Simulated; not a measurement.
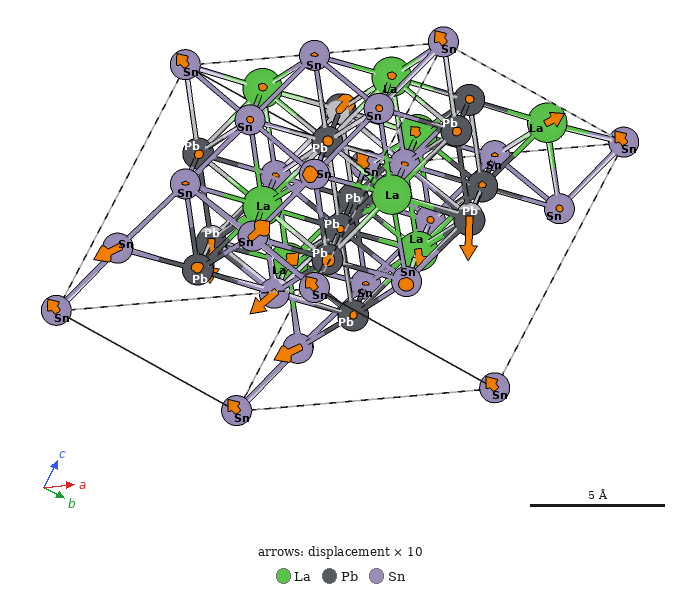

This is a relaxation of a defect cell of composition La$_{8}$Sn$_{12}$Pb$_{11}$. The starting structure is drawn faded, the final one solid; orange arrows show the displacements, magnified 10 times.

A ball-and-stick model of the cell of the calculation, reduced to other axes (origin shifted), seen from a free direction. Lengths and directions refer to the drawn axes.

Atoms near the defect were shaken at random by about 0.05 Å in each direction, so part of the fall in energy undoes that.

All numbers below come from DFT PBE, scalar-relativistic, plane waves, PAW.

Input
```yaml
crystal:
  lattice:
    - [0.0, -9.8854437807, 0.0]
    - [0.0, -4.9427218904, -9.7474170369]
    - [9.7892808494, -4.9427218904, 0.0]
  atoms:
    - { symbol: La, position: [0.3769262699, 0.7545729236, 0.5032409134] }
    - { symbol: La, position: [0.8688785316, 0.7591913413, 0.5012958725] }
    - { symbol: La, position: [0.6274749604, 0.7528291506, -0.0098942916] }
    - { symbol: La, position: [0.1270009389, 0.759791556, 0.0001491764] }
    - { symbol: La, position: [0.6278478187, 0.2443043626, 0.5] }
    - { symbol: La, position: [0.1278478187, 0.2443043626, 0.5] }
    - { symbol: La, position: [0.8778478187, 0.2443043626, 0.0] }
    - { symbol: La, position: [0.3778478187, 0.2443043626, 0.0] }
    - { symbol: Pb, position: [0.7481980659, 0.7536038682, 0.25] }
    - { symbol: Pb, position: [0.4981980659, 0.7536038682, 0.75] }
    - { symbol: Pb, position: [0.9981980659, 0.7536038682, 0.75] }
    - { symbol: Pb, position: [0.5018019341, 0.2463961318, 0.25] }
    - { symbol: Pb, position: [0.0018019341, 0.2463961318, 0.25] }
    - { symbol: Pb, position: [0.7518019341, 0.2463961318, 0.75] }
    - { symbol: Pb, position: [0.2518019341, 0.2463961318, 0.75] }
    - { symbol: Pb, position: [0.5019794782, 0.4978808257, -0.0063063916] }
    - { symbol: Pb, position: [0.0, 0.5, 0.0] }
    - { symbol: Pb, position: [0.75, 0.5, 0.5] }
    - { symbol: Pb, position: [0.2563427138, 0.4921778143, 0.4986435254] }
    - { symbol: Sn, position: [0.5, 0.0, 0.5] }
    - { symbol: Sn, position: [-0.0010396537, -0.0021495278, 0.496194967] }
    - { symbol: Sn, position: [0.75, 0.0, 0.0] }
    - { symbol: Sn, position: [0.2416496912, 0.0045481533, 0.0035415939] }
    - { symbol: Sn, position: [0.6182556292, 0.5081532545, 0.2424586379] }
    - { symbol: Sn, position: [0.1235708, 0.5023338595, 0.2402991991] }
    - { symbol: Sn, position: [0.875, 0.5, 0.75] }
    - { symbol: Sn, position: [0.375, 0.5, 0.75] }
    - { symbol: Sn, position: [0.8808116728, 0.0015676293, 0.2413882862] }
    - { symbol: Sn, position: [0.3688243995, 0.0068492095, 0.2497661871] }
    - { symbol: Sn, position: [0.125, 0.0, 0.75] }
    - { symbol: Sn, position: [0.625, 0.0, 0.75] }
basis:
  ecutwfc: 420
  xc_grid: 2
kpoints:
  mp_grid: { grid: [3, 3, 3], shift: [0.0, 0.0, 0.0] }
hamiltonian:
  xc: pbe
scf:
  occupations: { method: gaussian, width: 0.05 }
output:
  forces: true
  stress: false
  eigenvalues: true
relax:
  adjacent_minimum: "off"
  f_tol: 0.03
  max_steps: 40
```

Launched with:
```bash
dft run input.yaml --threads 8 --pin off --max-ram 14336MiB --backend cpu --events-out ev --progress --plain --runs-dir out
```

**Describe the change and its energy.**

Over 3 geometry steps the energy falls by 0.237 eV per cell of the calculation. Largest force component: 0.48 eV/Å at the start, 0.0067 eV/Å at the end. The largest move is that of Pb16, 0.17 Å roughly along [0 1 −2]. By element the largest moves are Pb 0.17 Å, Sn 0.14 Å, La 0.09 Å. The cell stays as it was. Near-neighbour distances that change, for instance: Pb19–Sn25 3.585 → 3.359 Å, La3–Sn29 3.549 → 3.393 Å, Pb17–Sn25 3.376 → 3.516 Å, Pb16–Sn27 3.419 → 3.559 Å. Cost: 6.4 min on 8 threads of Arm Neoverse V2, with other jobs on the host, peak memory 8.7 GiB.
